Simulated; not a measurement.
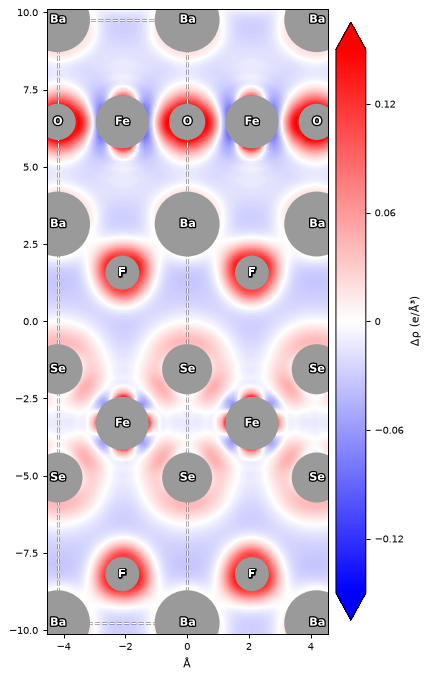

*Ba2Fe2Se2OF2. Bonding charge density, ρ(crystal) − Σ ρ(neutral atoms): a map on the (010) plane of the conventional cell, with grey discs over the atomic cores. Cores are masked to 1.0 Å (Ba), 0.9 Å (Fe), 0.8 Å (Se), 0.6 Å (O) and 0.6 Å (F).*

Space group I4/mmm; not relaxed (largest force 0.4 eV/Å); the calculation finds a residual pressure of about 4 GPa at this fixed cell; spin-polarised. Net moment 8.0 μB in the 9-atom cell of the calculation; other magnetic orders weren't tried. Effective Hubbard U: 5.3 eV on Fe d. Another magnetic order may lie lower.

Method: DFT PBE+U, scalar-relativistic, plane waves, PAW.

Core electrons are frozen (PAW), so the fields are smoothed inside the atomic spheres.

What does the deformation density say about the bonding?

Answer. Fe–O (2.10 Å): Δρ is +0.02 e/Å³ at the midpoint (close to a masked core, so read it with care).
- Ba–F (2.62 Å): Δρ is +0.006 e/Å³ at the midpoint, so little or no bond charge builds up halfway.
- Fe–Se (2.73 Å): Δρ is +0.02 e/Å³ at the midpoint.
- Fe–Fe (2.97 Å): Δρ is −0.03 e/Å³ at the midpoint (this contact isn't in the plane drawn).
- Over the whole cell, outside the masked cores, the largest gain lies at the edge of the masked core of O, and the largest loss lies at the edge of the masked core of Fe.
- In all about 0.25 e an atom is rearranged against the free atoms.
- Bader charges: Ba +1.54, Fe +1.15, Se −1.17, O −1.38 and F −0.83 e.

Caution: this solution isn't shown to be the electronic ground state.

The run behind this (9 atoms in its input) took 5.5 min of wall time on 2 threads of Arm Neoverse N1, with a peak memory of 2.3 GiB. The command was `dft run input.yaml --threads 2 --pin off --max-ram 4096MiB --backend cpu --events-out ev --progress --plain --runs-dir out`. The host was shared, and the program was a development build.
